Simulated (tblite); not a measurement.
System: SiO₂ (space group I4_1/amd).

Computed with tblite 0.8.0: tight-binding or semiempirical theory, no spin polarisation; energies at scaled volumes of the given cell, shape and fractions fixed, counted from the fit's minimum, third-order Birch-Murnaghan fit. All runs: no spin polarisation.

k mesh 1×1×1; occupations Fermi–Dirac; smearing width 0.05 eV; potentials the method's own minimal valence basis.

Predict the energy against volume, with one curve for each functional. The cases: GFN2-xTB + built-into-the-method; GFN1-xTB + built-into-the-method.

The fitted equilibrium volumes, smallest first, are GFN2-xTB + built-into-the-method 17.215, GFN1-xTB + built-into-the-method 17.984 Å³/atom. The fitted bulk moduli, smallest first, are GFN1-xTB + built-into-the-method 134.1, GFN2-xTB + built-into-the-method 150.2 GPa.

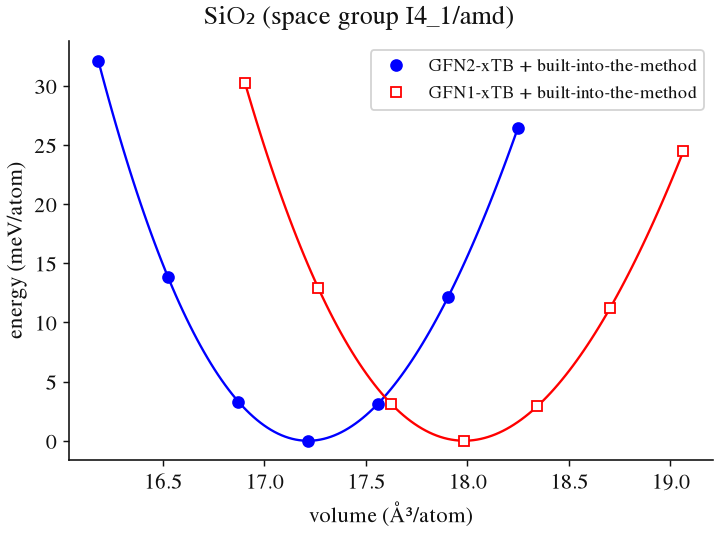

Note: gamma point supercell; periodic multipoles (GFN2-xTB + built-into-the-method); the atomic fractions, and in a volume scan the shape, are frozen while scaling, which makes layered, chain and framework solids too stiff.

Of two timed runs behind this, the shorter needed 12 s of wall time and the longer 34 s, on one thread of Intel Xeon 6975P-C (Granite Rapids). The hosts were shared, so the times are rough.
